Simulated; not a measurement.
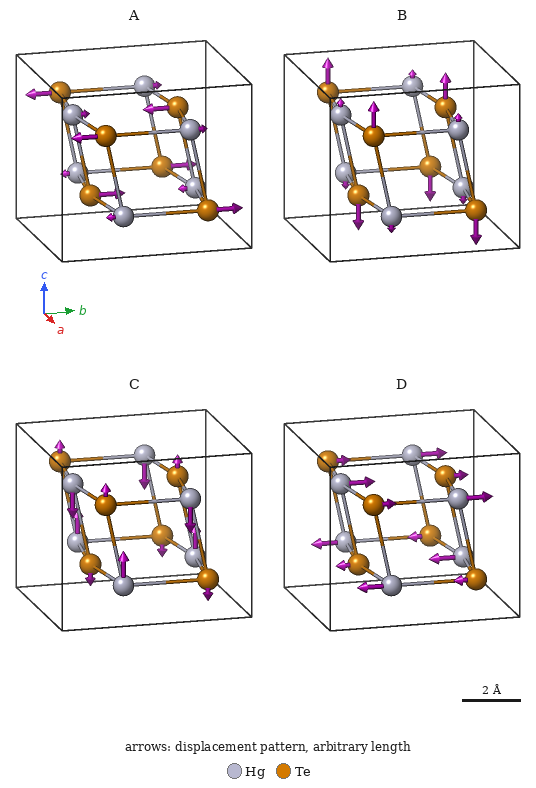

Four optical modes of solid HgTe at the zone centre, in no order. The purple arrows give the relative displacements of the atoms. Style: ball-and-stick. Shown: the conventional cell (2 times the calculation's cell), slightly off an axis. Lengths and directions refer to the drawn axes.

The calculation used DFT r2SCAN, scalar-relativistic, plane waves, PAW. (plane-wave cutoff 500 eV; k-point mesh 12 × 12 × 8; occupations gaussian; smearing width 0.15 eV; no spin polarisation)

Order them from the lowest to the highest frequency (imaginary ones first).

Answer. D (28 cm⁻¹), C (43 cm⁻¹), A (75 cm⁻¹), B (128 cm⁻¹). D, A_g: All motion is along b; atoms of one kind move against one another, with no net shift of any sublattice; it mainly bends the Hg–Te bonds; the kinetic energy is shared as Hg 84 %, Te 16 %. C, B₃g: All motion is along c; atoms of one kind move against one another, with no net shift of any sublattice; it mainly bends the Hg–Te bonds; the kinetic energy is shared as Hg 86 %, Te 14 %. A, A_g: All motion is along b; atoms of one kind move against one another, with no net shift of any sublattice; it stretches the Hg–Te bonds (3.03 Å); the kinetic energy is shared as Te 84 %, Hg 16 %. B, B₃g: All motion is along c; atoms of one kind move against one another, with no net shift of any sublattice; of the bonds it mainly stretches Hg–Te, some lengthening while others shorten; the kinetic energy is shared as Te 86 %, Hg 14 %. The crystal is metallic in this run.

Time and hardware: the r2SCAN phonon run behind this needed 3.9 min of wall time on 2 threads of AMD EPYC 9R45 (Zen 5), with a peak memory of 2.4 GiB. The command was `dft run input.yaml --threads 2 --pin off --max-ram 5120MiB --backend cpu --events-out ev --progress --plain --runs-dir out`. The host was shared, and the program was a development build.
